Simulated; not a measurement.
# Calculations on Si₂W

## 1. Relaxation

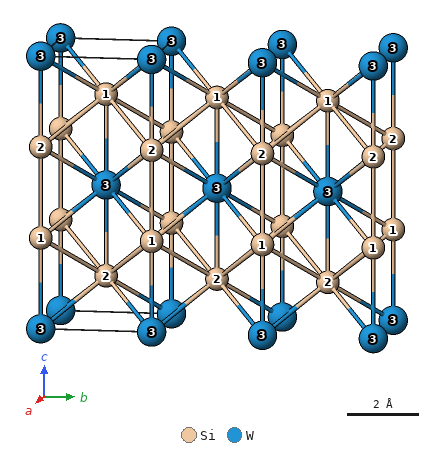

Starting structure of solid Si2W (set up in I4/mmm). Style: ball-and-stick. Shown: the conventional cell (2 times the calculation's cell), repeated 1 × 3 × 1 with one cell outlined, slightly off an axis. Lengths and directions refer to the drawn axes.

Level of theory: DFT r2SCAN, scalar-relativistic, plane waves, PAW.

Input
```yaml
crystal:
  lattice:
    - [-1.606, 1.606, 3.94]
    - [1.606, -1.606, 3.94]
    - [1.606, 1.606, -3.94]
  atoms:
    - { symbol: Si, position: [0.333, 0.333, 0.0] }
    - { symbol: Si, position: [0.667, 0.667, 0.0] }
    - { symbol: W, position: [0.0, 0.0, 0.0] }
basis:
  ecutwfc: 500
kpoints:
  mp_grid: { grid: [18, 18, 18] }
hamiltonian:
  xc: r2scan
scf:
  occupations: { method: gaussian, width: 0.1 }
output:
  forces: true
  stress: true
  eigenvalues: true
  write_density: true
  write_potential: true
  elf: true
  volumetric_format: npy
relax:
  adjacent_minimum: "off"
  f_tol: 0.005
  max_steps: 80
  cell: { stress_tol: 0.05 }
```

Launched with:
```bash
dft run input.yaml --threads 1 --pin off --max-ram 2560MiB --backend cpu --events-out ev --progress --plain --runs-dir out
```

What does the optimiser find from here?

Answer. The largest moves relative to the cell, 0.014 Å, are those of Si1 and Si2. Si1 goes along +c. W stays in place. The volume changes by −1.0 %, with a = b 3.212 → 3.211 Å (0.0 %), c 7.880 → 7.805 Å (−1.0 %). Near-neighbour distances that change, for instance: Si1–Si2 2.632 → 2.578 Å, Si1–W3 2.625 → 2.611 Å, Si1–Si2 (another image) 2.621 → 2.629 Å. The space group stays I4/mmm (No. 139). After 4 accepted moves (5 points after the start) the energy has fallen by 4.0 meV per atom. The largest force component goes from 0.33 to 0.00015 eV/Å. Pressure: −2.86 GPa at the start and 0.00 GPa at the end. At 1 point the geometry stayed and the basis and grid were re-selected for the new cell (energy shift of less than 0.05 meV per atom at most each time).

History of the run:

```json
{"step": "0", "E − E(0), meV/atom": "0.00", "largest force component, eV/Å": "0.3265", "pressure, GPa": "-2.86", "volume, Å³/atom": "13.550", "note": ""}
{"step": "1", "E − E(0), meV/atom": "-3.31", "largest force component, eV/Å": "0.0299", "pressure, GPa": "1.41", "volume, Å³/atom": "13.346", "note": ""}
{"step": "2", "E − E(0), meV/atom": "-4.05", "largest force component, eV/Å": "0.0224", "pressure, GPa": "0.06", "volume, Å³/atom": "13.409", "note": ""}
{"step": "3", "E − E(0), meV/atom": "-4.06", "largest force component, eV/Å": "0.0063", "pressure, GPa": "0.01", "volume, Å³/atom": "13.414", "note": ""}
{"step": "4", "E − E(0), meV/atom": "-4.06", "largest force component, eV/Å": "0.0002", "pressure, GPa": "0.00", "volume, Å³/atom": "13.414", "note": ""}
{"step": "5", "E − E(0), meV/atom": "-4.03", "largest force component, eV/Å": "0.0001", "pressure, GPa": "0.00", "volume, Å³/atom": "13.414", "note": "same geometry, new basis"}
```

The end point in the same view:

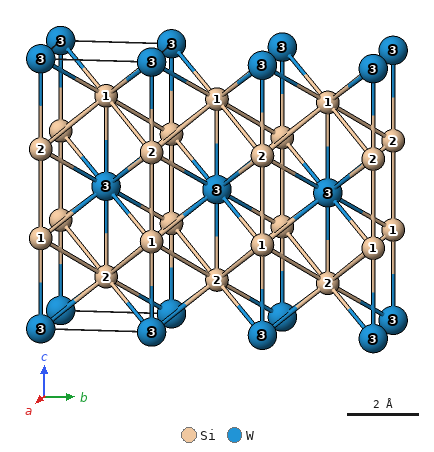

## 2. Relaxation

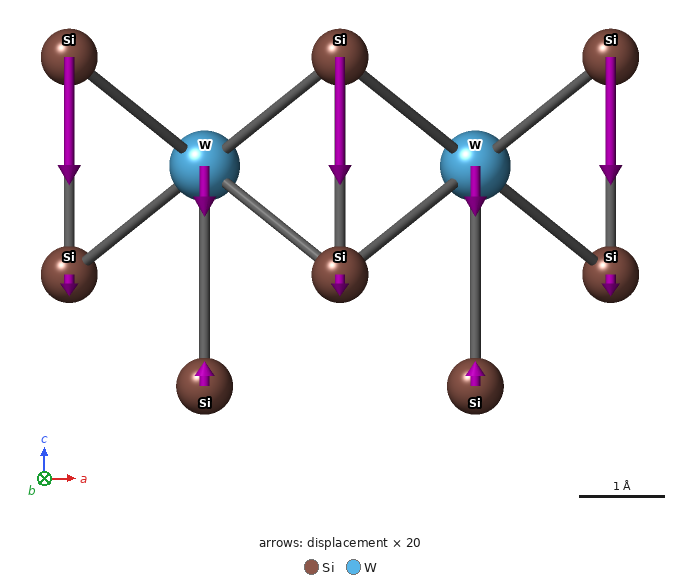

This is a relaxation of a slab of composition Si$_{2}$W (cut from the I4/mmm phase). The starting structure is drawn; purple arrows show the displacements, 20 times their true length.

The picture is a ball-and-stick view of the atoms within 5.0 Å of the atom that moves most (axes of the 2 × 2 repeat of the cell, outlined in the plane, without the vacuum), seen along the b axis.

Case: (0 0 1) slab, atoms relaxed. The slab is the (0 0 1) face of Si2W.

These are results of DFT r2SCAN, scalar-relativistic, plane waves, PAW, not measurements. (plane-wave cutoff 500 eV; k-point mesh 11 × 11 × 1; occupations gaussian; smearing width 0.1 eV; no spin polarisation; dipole correction; atoms relaxed in a fixed cell; force threshold 0.02 eV/Å; at most 60 steps)

### Atoms of which element are displaced furthest, and by how much?

Silicon: up to 0.076 Å, against 0.030 Å for tungsten.

### Describe the change and its energy.

The largest moves relative to the structure's centre, 0.076 Å, are those of Si atoms. By element the largest moves are Si 0.076 Å, W 0.030 Å. The cell doesn't change. Among the contacts that change: Si–Si 2.578 → 2.515 Å, Si–W 2.613 → 2.568 Å, Si–W 2.611 → 2.589 Å. The energy falls by 42.5 meV per cell of the calculation in 3 geometry steps. Largest force component: 0.44 eV/Å at the start, 0.0083 eV/Å at the end. Cost: 4 min on 1 thread of Intel(R) Xeon(R) Platinum 8259CL CPU @ 2.50GHz (Skylake/Cascade Lake) (shared host), peak memory 1.1 GiB.

## 3. A change

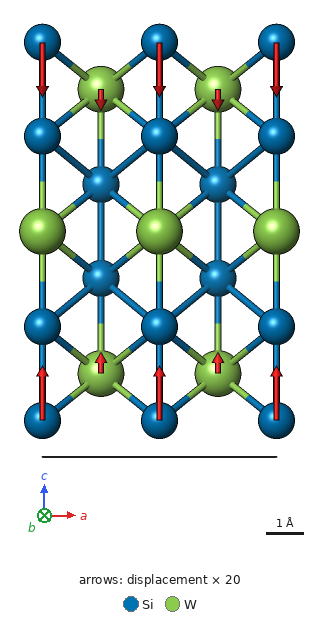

A (0 0 1) slab of Si₂W as cut from the relaxed bulk. The red arrows show how the atoms are displaced, magnified 20 times. A ball-and-stick model of the 2 × 2 repeat of the cell, outlined in the plane, without the vacuum, seen along the b axis.

These are results of an electronic-structure code, DFT r2SCAN, scalar-relativistic, plane waves, PAW, not measurements. Set-up: plane-wave cutoff 500 eV; occupations gaussian; smearing width 0.1 eV; no spin polarisation. The k-mesh is chosen for each cell (11×11×9, 11×11×1).

### What was done to the structure, and with what result?

The atoms of the slab are relaxed at the bulk's in-plane cell. The surface energy (mean of the two faces) falls from 2.71 to 2.68 J/m². The top spacing, between the Si and W planes, goes from 1.29 to 1.24 Å (−3.6 %), the bottom one (Si to W) from 1.29 to 1.24 Å (−3.6 %). The cell doesn't change. The largest moves relative to the structure's centre, 0.076 Å, are those of Si atoms. By element the largest moves are Si 0.076 Å, W 0.030 Å. Among the bonded contacts that change: Si–Si 2.578 → 2.515 to 2.608 Å, Si–W 2.611 → 2.568 to 2.619 Å, Si–Si 2.629 → 2.615 Å.
